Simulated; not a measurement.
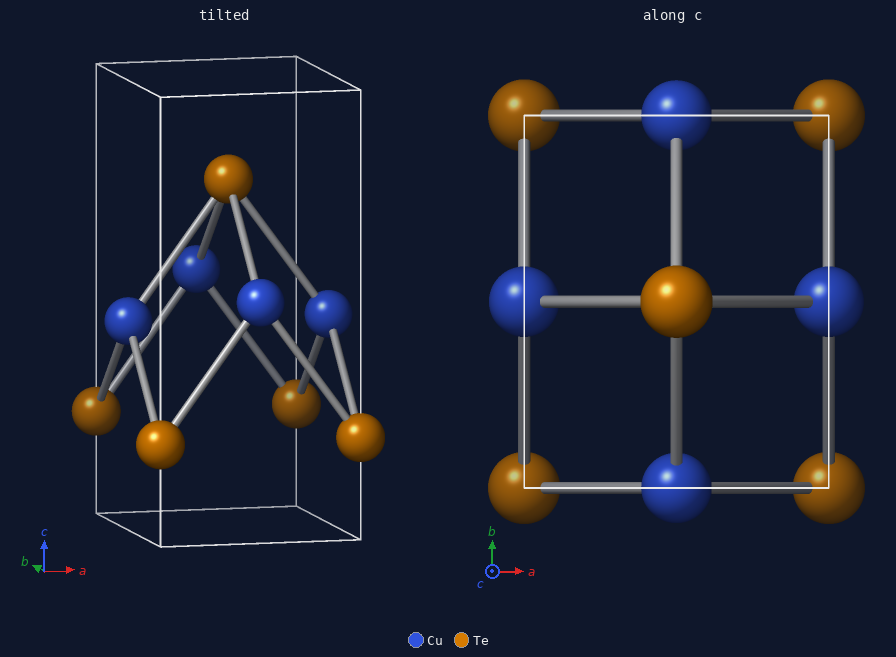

Ball-and-stick representation of a periodic structure, projected slightly off an axis and along the c axis. The edges of the conventional unit cell are marked. Cell: a = 3.21 Å, b = 3.92 Å, c = 7.04 Å, α = 90.00°, β = 90.00°, γ = 90.00°.

The cell started as a structure as deposited in the Crystallography Open Database. Earlier steps of the study, as a rule a relaxation of our own, may have changed the cell and positions, so they can lie some per cent off the listed ones. The program was used for an electronic-structure calculation on it.

Q: Caption:

A: Formula: CuTe. Its lattice is primitive orthorhombic, its space group Pmmn (No. 59). With Z = 2, the cell contains 2 Cu, 2 Te. Each Te atom is coordinated by four Cu at about 2.6 to 2.7 Å. Not all metal-metal contacts are counted. The bonds build CuTe layers parallel to (001).

Setup: unnamed code, DFT PBEsol, scalar-relativistic, plane waves, PAW; E_cut = 420 eV, k-mesh 14×10×6, Gaussian smearing of 0.1 eV, no spin polarisation.

Q: Classify it as metallic or gapped, with the value.

A: A metal: bands cross the Fermi level.

Q: State the Bader charges by element.

A: Cu +0.09 e; Te -0.09 e.

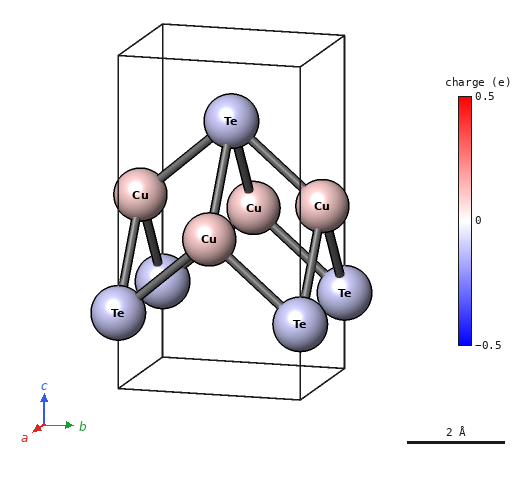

The atoms coloured by those charges. The run's cell of 4 atoms is drawn.

Q: Is this the optimised geometry for these settings?

A: Yes. All forces vanish to within 0.01 eV/Å. The pressure is 0.0 GPa, close to zero.

Time and hardware: a run of the PBEsol single point behind this (4 atoms in its input) took 3.2 min on one thread of Arm Neoverse V1, with a peak memory of 1.2 GiB. Command: `dft run input.yaml --threads 1 --pin off --max-ram 2560MiB --backend cpu --events-out ev --progress --plain --runs-dir out`. The host was shared with other jobs. The program was a development build.
